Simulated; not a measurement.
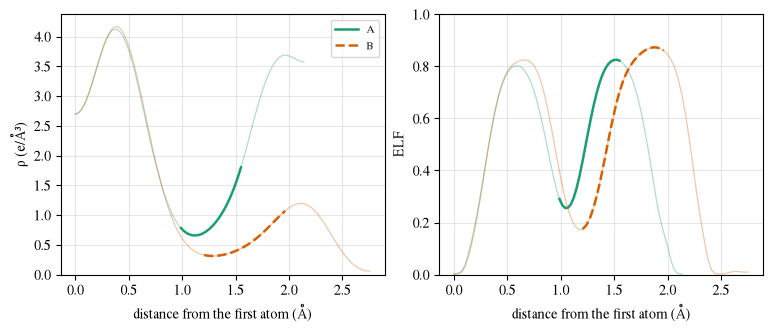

The picture shows: ZrBrN. Valence pseudo-density and ELF along straight lines between neighbouring atoms. Thin, pale parts lie inside the atomic spheres.

Space group Pmmn.

All numbers below come from DFT PBE+D3(BJ), scalar-relativistic, plane waves, PAW.

The density is the valence pseudo-density of a PAW calculation; it isn't the true density close to the nuclei.

**Which curve belongs to which contact (Zr–Br and Zr–N)? The first atom named is at distance zero.**

Curve A: Zr–N (2.14 Å): the density is about 0.67 e/Å³ at the midpoint; the ELF peaks at about 0.85 in the valence shell of N, 0.6 Å from its nucleus, and drops to about 0.25 between the two atoms: no localised pair shows between them. Curve B: Zr–Br (2.76 Å): ρ at the midpoint is about 0.33 e/Å³; the ELF is about 0.40 at the midpoint.

Timing: a run of the PBE+D3(BJ) cell relaxation behind this (6 atoms in its input) needed 81 s of wall time on one thread (processor not recorded). The program was a development build.
